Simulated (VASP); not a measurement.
Geometry relaxation, with input and output: Ba₂ZrO₄ (part 2 of 2)

The same run, continued: Ba₂ZrO₄ (I4/mmm, 7 atoms in the cell); Kohn-Sham DFT of a periodic cell, PBE, VASP PAW PBE potentials, recommended, no spin polarisation (VASP 6.6.1); cutoff 520 eV, 9×9×9 k-mesh, Gaussian smearing of 0.1 eV. The structure derives from an entry of the Crystallography Open Database.

Geometry of the input (Å; fractional positions):
```
-2.1147  2.1147  6.8092
2.1147  -2.1147  6.8092
2.1147  2.1147  -6.8092
Ba 0.3530  0.3530  0.0000
Ba 0.6470  0.6470  -0.0000
Zr 0.0000  0.0000  0.0000
O  0.1565  0.1565  -0.0000
O  0.8435  0.8435  0.0000
O  0.5000  0.0000  0.5000
O  0.0000  0.5000  0.5000
```

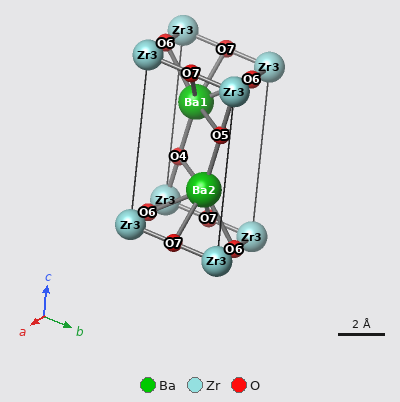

Figure 1. The geometry at step 1 of the log (ball-and-stick view of the reduced cell, seen slightly off an axis; atoms are numbered from 1 in the order of the input).

**Parts of OUTCAR, continued**
```
 -----------------------------------------------------------------------------
  energy-cutoff  :      520.00
  volume of cell :      121.81
      direct lattice vectors                 reciprocal lattice vectors
    -2.114723266  2.114723266  6.809242614     0.000000000  0.236437556  0.073429606
     2.114723266 -2.114723266  6.809242614     0.236437556  0.000000000  0.073429606
     2.114723266  2.114723266 -6.809242614     0.236437556  0.236437556  0.000000000

 POSITION                                       TOTAL-FORCE (eV/Angst)
 -----------------------------------------------------------------------------------
      0.00000      0.00000      4.80793        -0.000000     -0.000000     -0.009500
      0.00000      0.00000      8.81055         0.000000      0.000000      0.009500
      0.00000      0.00000      0.00000         0.000000      0.000000     -0.000000
      0.00000      0.00000      2.13137         0.000000      0.000000     -0.003976
      0.00000      0.00000     11.48712        -0.000000     -0.000000      0.003976
      0.00000      2.11472      0.00000         0.000000      0.000000     -0.000000
      2.11472      0.00000      0.00000         0.000000      0.000000     -0.000000
 -----------------------------------------------------------------------------------
    total drift:                                0.000000      0.000000     -0.000000

  FREE ENERGIE OF THE ION-ELECTRON SYSTEM (eV)
  ---------------------------------------------------
  free  energy   TOTEN  =       -53.7086533358 eV

  energy  without entropy=      -53.7086533358  energy(sigma->0) =      -53.70865334

--------------------------------------- Ionic step        2  -------------------------------------------

 number of electron      55.9999993 magnetization

------------------------ aborting loop because EDIFF is reached ----------------------------------------

  FORCE on cell =-STRESS in cart. coord.  units (eV):
  Direction    XX          YY          ZZ          XY          YZ          ZX
  --------------------------------------------------------------------------------------
  -------------------------------------------------------------------------------------
  Total        0.0027896      0.0027896     -0.0007538      0.0000000     -0.0000000      0.0000000
  in kB        0.0366982      0.0366982     -0.0099169      0.0000000     -0.0000000      0.0000000
  external PRESSURE =       0.0211598 kB  Pullay stress =       0.0000000 kB

 VOLUME and BASIS-vectors are now :
 -----------------------------------------------------------------------------
  energy-cutoff  :      520.00
  volume of cell :      121.79
      direct lattice vectors                 reciprocal lattice vectors
    -2.114700731  2.114700731  6.808599386     0.000000000  0.236440075  0.073436543
     2.114700731 -2.114700731  6.808599386     0.236440075  0.000000000  0.073436543
     2.114700731  2.114700731 -6.808599386     0.236440075  0.236440075  0.000000000

 POSITION                                       TOTAL-FORCE (eV/Angst)
 -----------------------------------------------------------------------------------
      2.11470      2.11470     -2.00139         0.000000      0.000000     -0.006075
      0.00000      0.00000      8.80999         0.000000      0.000000      0.006075
      0.00000      0.00000     13.61720        -0.000000     -0.000000     -0.000000
      0.00000      0.00000      2.13105        -0.000000     -0.000000      0.000051
      2.11470      2.11470      4.67755        -0.000000     -0.000000     -0.000051
      2.11470      0.00000      6.80860        -0.000000     -0.000000      0.000000
      0.00000      2.11470      6.80860        -0.000000     -0.000000     -0.000000
 -----------------------------------------------------------------------------------
    total drift:                                0.000000      0.000000     -0.000000

  FREE ENERGIE OF THE ION-ELECTRON SYSTEM (eV)
  ---------------------------------------------------
  free  energy   TOTEN  =       -53.7086591715 eV

  energy  without entropy=      -53.7086591715  energy(sigma->0) =      -53.70865917

--------------------------------------- Ionic step        3  -------------------------------------------

 number of electron      55.9999993 magnetization

 Free energy of the ion-electron system (eV)
  ---------------------------------------------------
  ext. energy  EPLUGINS =         0.00000000
  ---------------------------------------------------
  free energy    TOTEN  =       -53.70865993 eV

  energy without entropy =      -53.70865993  energy(sigma->0) =      -53.70865993

 E-fermi :   3.1766     XC(G=0): -10.0757     alpha+bet :-12.5163

 val. band max:        2.6711736269   @ k =  -0.1111   0.1111   0.1111
 cond. band min:       5.7881235647   @ k =   0.0000   0.0000   0.0000
 fundamental gap:      3.1169499377
 Fermi energy:         3.1766251174

 k-point     1 :       0.0000    0.0000    0.0000
  band No.  band energies     occupation
      1     -44.4430      2.00000
      2     -22.8605      2.00000
      3     -22.8169      2.00000
      4     -22.6181      2.00000
      5     -22.6181      2.00000
      6     -22.4909      2.00000
      7     -13.9202      2.00000
      8     -13.5717      2.00000
      9     -12.6596      2.00000
     10     -12.2088      2.00000
     11      -8.0313      2.00000
     12      -7.9991      2.00000
     13      -7.9991      2.00000
     14      -7.8383      2.00000
     15      -7.8383      2.00000
     16      -7.6362      2.00000
     17       0.8032      2.00000
     18       0.8052      2.00000
     19       0.8052      2.00000
     20       0.8789      2.00000
     21       1.0566      2.00000
     22       1.8471      2.00000
     23       1.8471      2.00000
     24       1.8491      2.00000
     25       1.8491      2.00000
     26       2.4440      2.00000
     27       2.4440      2.00000
     28       2.5518      2.00000
     29       5.7881      0.00000
     30       6.4711      0.00000
     31       6.4711      0.00000
     32       6.9502      0.00000
     33       6.9682      0.00000

 k-point     2 :       0.1111    0.0000   -0.0000
  band No.  band energies     occupation
      1     -44.4426      2.00000
      2     -22.8713      2.00000
      3     -22.8065      2.00000
      4     -22.6278      2.00000
      5     -22.6174      2.00000
      6     -22.4992      2.00000
      7     -13.8695      2.00000
      8     -13.5207      2.00000
      9     -12.6771      2.00000
     10     -12.2248      2.00000
     11      -8.0576      2.00000
     12      -8.0024      2.00000
     13      -7.9851      2.00000
     14      -7.8348      2.00000
     15      -7.8105      2.00000
     16      -7.6408      2.00000
     17       0.5895      2.00000
     18       0.6857      2.00000
     19       0.7614      2.00000
     20       0.8619      2.00000
     21       1.0306      2.00000
     22       1.6594      2.00000
     23       1.7366      2.00000
     24       1.7644      2.00000
     25       1.9748      2.00000
     26       2.2391      2.00000
     27       2.3903      2.00000
     28       2.5821      2.00000
     29       6.0563      0.00000
     30       6.3831      0.00000
     31       6.5453      0.00000
     32       7.2557      0.00000
     33       7.3205      0.00000

 k-point     3 :       0.2222    0.0000    0.0000
  band No.  band energies     occupation
      1     -44.4418      2.00000
      2     -22.9017      2.00000
      3     -22.7879      2.00000
      4     -22.6376      2.00000
      5     -22.6155      2.00000
      6     -22.5224      2.00000
      7     -13.8073      2.00000
      8     -13.3237      2.00000
      9     -12.7152      2.00000
     10     -12.2656      2.00000
     11      -8.0839      2.00000
     12      -7.9994      2.00000
     13      -7.9500      2.00000
     14      -7.8250      2.00000
     15      -7.7853      2.00000
     16      -7.6625      2.00000
     17       0.1725      2.00000
     18       0.2471      2.00000
     19       0.6408      2.00000
     20       0.6813      2.00000
     21       1.0416      2.00000
     22       1.4196      2.00000
     23       1.5094      2.00000
     24       1.5552      2.00000
     25       1.8908      2.00000
     26       2.1395      2.00000
     27       2.2714      2.00000
     28       2.6250      2.00000
     29       6.5786      0.00000
     30       6.7161      0.00000
     31       6.7475      0.00000
     32       7.7732      0.00000
     33       8.0491      0.00000

 k-point     4 :       0.3333    0.0000    0.0000
  band No.  band energies     occupation
      1     -44.4408      2.00000
      2     -22.9490      2.00000
      3     -22.7644      2.00000
      4     -22.6307      2.00000
      5     -22.6134      2.00000
      6     -22.5538      2.00000
      7     -13.7986      2.00000
      8     -13.0330      2.00000
      9     -12.7472      2.00000
     10     -12.3104      2.00000
     11      -8.0595      2.00000
     12      -7.9892      2.00000
     13      -7.9116      2.00000
     14      -7.8112      2.00000
     15      -7.7882      2.00000
     16      -7.7229      2.00000
     17      -0.5409      2.00000
     18      -0.1493      2.00000
     19       0.4910      2.00000
     20       0.6560      2.00000
     21       1.0047      2.00000
     22       1.3085      2.00000
     23       1.3194      2.00000
     24       1.3288      2.00000
     25       1.6186      2.00000
     26       2.1606      2.00000
     27       2.2748      2.00000
     28       2.5962      2.00000
     29       7.0087      0.00000
     30       7.1159      0.00000
     31       7.4771      0.00000
     32       8.1484      0.00000
     33       8.7557      0.00000

 k-point     5 :       0.4444    0.0000    0.0000
  band No.  band energies     occupation
      1     -44.4401      2.00000
      2     -22.9853      2.00000
      3     -22.7409      2.00000
      4     -22.6243      2.00000
      5     -22.6121      2.00000
      6     -22.5774      2.00000
      7     -13.8084      2.00000
      8     -12.8261      2.00000
      9     -12.7620      2.00000
     10     -12.3360      2.00000
     11      -7.9974      2.00000
     12      -7.9709      2.00000
     13      -7.8887      2.00000
     14      -7.8147      2.00000
     15      -7.7995      2.00000
     16      -7.7989      2.00000
     17      -1.0411      2.00000
     18      -0.3581      2.00000
     19       0.3892      2.00000
     20       0.7532      2.00000
     21       0.9128      2.00000
     22       1.1867      2.00000
     23       1.1982      2.00000
     24       1.2469      2.00000
     25       1.4882      2.00000
     26       2.0998      2.00000
     27       2.3950      2.00000
     28       2.5049      2.00000
     29       7.2040      0.00000
     30       7.6483      0.00000
     31       8.0022      0.00000
     32       8.2431      0.00000
     33       9.0050      0.00000

 [... the levels of 18 k-points are left out ...]

 k-point    24 :       0.4444    0.4444   -0.0000
  band No.  band energies     occupation
      1     -44.4373      2.00000
      2     -22.8518      2.00000
      3     -22.8352      2.00000
      4     -22.7198      2.00000
      5     -22.7114      2.00000
      6     -22.5743      2.00000
      7     -12.8706      2.00000
      8     -12.8349      2.00000
      9     -12.6694      2.00000
     10     -12.2312      2.00000
     11      -8.4660      2.00000
     12      -8.2890      2.00000
     13      -8.2133      2.00000
     14      -8.1518      2.00000
     15      -7.9051      2.00000
     16      -7.7290      2.00000
     17      -1.0710      2.00000
     18      -1.0253      2.00000
     19      -0.5667      2.00000
     20       0.2959      2.00000
     21       0.3579      2.00000
     22       0.9423      2.00000
     23       2.1328      2.00000
     24       2.1381      2.00000
     25       2.2142      2.00000
     26       2.3021      2.00000
     27       2.3123      2.00000
     28       2.6262      2.00000
     29       7.1438      0.00000
     30       7.4663      0.00000
     31       8.6722      0.00000
     32       8.7526      0.00000
     33       8.7761      0.00000

 [... further k-points ...]

------------------------ aborting loop because EDIFF is reached ----------------------------------------

  FORCE on cell =-STRESS in cart. coord.  units (eV):
  Direction    XX          YY          ZZ          XY          YZ          ZX
  --------------------------------------------------------------------------------------
  -------------------------------------------------------------------------------------
  Total        0.0067697      0.0067697      0.0109346      0.0000000      0.0000000      0.0000000
  in kB        0.0890638      0.0890638      0.1438574      0.0000000      0.0000000      0.0000000
  external PRESSURE =       0.1073283 kB  Pullay stress =       0.0000000 kB

 VOLUME and BASIS-vectors are now :
 -----------------------------------------------------------------------------
  energy-cutoff  :      520.00
  volume of cell :      121.78
      direct lattice vectors                 reciprocal lattice vectors
    -2.114685709  2.114685709  6.808170593     0.000000000  0.236441755  0.073441168
     2.114685709 -2.114685709  6.808170593     0.236441755  0.000000000  0.073441168
     2.114685709  2.114685709 -6.808170593     0.236441755  0.236441755  0.000000000

 POSITION                                       TOTAL-FORCE (eV/Angst)
 -----------------------------------------------------------------------------------
      0.00000      0.00000      4.80672        -0.000000     -0.000000     -0.003806
      0.00000      0.00000      8.80962        -0.000000     -0.000000      0.003806
      0.00000      0.00000     -0.00000         0.000000      0.000000      0.000000
      0.00000      0.00000      2.13084        -0.000000     -0.000000      0.002735
      0.00000      0.00000     11.48550        -0.000000     -0.000000     -0.002735
      0.00000      2.11469      0.00000         0.000000      0.000000      0.000000
      2.11469      0.00000      0.00000         0.000000      0.000000      0.000000
 -----------------------------------------------------------------------------------
    total drift:                               -0.000000     -0.000000      0.000000

  FREE ENERGIE OF THE ION-ELECTRON SYSTEM (eV)
  ---------------------------------------------------
  free  energy   TOTEN  =       -53.7086599252 eV

  energy  without entropy=      -53.7086599252  energy(sigma->0) =      -53.70865993

 reached required accuracy - stopping structural energy minimisation
```

**CONTCAR**
```
Ba2ZrO4
   1.00000000000000
    -2.1146857091718139    2.1146857091718139    6.8081705925413498
     2.1146857091718139   -2.1146857091718139    6.8081705925413498
     2.1146857091718139    2.1146857091718139   -6.8081705925413498
  Ba              Zr              O
     2     1     4
Direct
     0.3530110883402197    0.3530110883402197    0.0000000000000000
     0.6469889116597803    0.6469889116597803    0.0000000000000000
     0.0000000000000000    0.0000000000000000    0.0000000000000000
     0.1564912372668472    0.1564912372668472    0.0000000000000000
     0.8435087627331527    0.8435087627331527    0.0000000000000000
     0.5000000000000000    0.0000000000000000    0.5000000000000000
     0.0000000000000000    0.5000000000000000    0.5000000000000000

  0.00000000E+00  0.00000000E+00  0.00000000E+00
  0.00000000E+00  0.00000000E+00  0.00000000E+00
  0.00000000E+00  0.00000000E+00  0.00000000E+00
  0.00000000E+00  0.00000000E+00  0.00000000E+00
  0.00000000E+00  0.00000000E+00  0.00000000E+00
  0.00000000E+00  0.00000000E+00  0.00000000E+00
  0.00000000E+00  0.00000000E+00  0.00000000E+00
```

**Trajectory as extended XYZ (Å, eV, eV/Å), 3 frames, from step=0 to step=2**
```
7
Lattice="-2.1147 2.1147 6.8092 2.1147 -2.1147 6.8092 2.1147 2.1147 -6.8092" Properties=species:S:1:pos:R:3:forces:R:3 step=0 energy=-53.70865
Ba    0.0000    0.0000    4.8079    0.0000   0.0000  -0.0095
Ba    0.0000    0.0000    8.8106    0.0000   0.0000   0.0095
Zr    0.0000    0.0000    0.0000    0.0000   0.0000   0.0000
O     0.0000    0.0000    2.1314    0.0000   0.0000  -0.0040
O     0.0000    0.0000   11.4871    0.0000   0.0000   0.0040
O     0.0000    2.1147    0.0000    0.0000   0.0000   0.0000
O     2.1147    0.0000    0.0000    0.0000   0.0000   0.0000
7
Lattice="-2.1147 2.1147 6.8086 2.1147 -2.1147 6.8086 2.1147 2.1147 -6.8086" Properties=species:S:1:pos:R:3:forces:R:3 step=1 energy=-53.70866
Ba    2.1147    2.1147   -2.0014    0.0000   0.0000  -0.0061
Ba    0.0000    0.0000    8.8100    0.0000   0.0000   0.0061
Zr    0.0000    0.0000   13.6172    0.0000   0.0000   0.0000
O     0.0000    0.0000    2.1310    0.0000   0.0000   0.0001
O     2.1147    2.1147    4.6776    0.0000   0.0000  -0.0001
O     2.1147    0.0000    6.8086    0.0000   0.0000   0.0000
O     0.0000    2.1147    6.8086    0.0000   0.0000   0.0000
7
Lattice="-2.1147 2.1147 6.8082 2.1147 -2.1147 6.8082 2.1147 2.1147 -6.8082" Properties=species:S:1:pos:R:3:forces:R:3 step=2 energy=-53.70866
Ba    0.0000    0.0000    4.8067    0.0000   0.0000  -0.0038
Ba    0.0000    0.0000    8.8096    0.0000   0.0000   0.0038
Zr    0.0000    0.0000    0.0000    0.0000   0.0000   0.0000
O     0.0000    0.0000    2.1308    0.0000   0.0000   0.0027
O     0.0000    0.0000   11.4855    0.0000   0.0000  -0.0027
O     0.0000    2.1147    0.0000    0.0000   0.0000   0.0000
O     2.1147    0.0000    0.0000    0.0000   0.0000   0.0000
```

The PBE cell relaxation behind this (7 atoms in its input) took 11 min of wall time on 2 MPI ranks of Intel Xeon Platinum 8488C (Sapphire Rapids). The command was `mpirun -np 2 vasp_std > vasp.out`. The host was shared, so the time is rough.
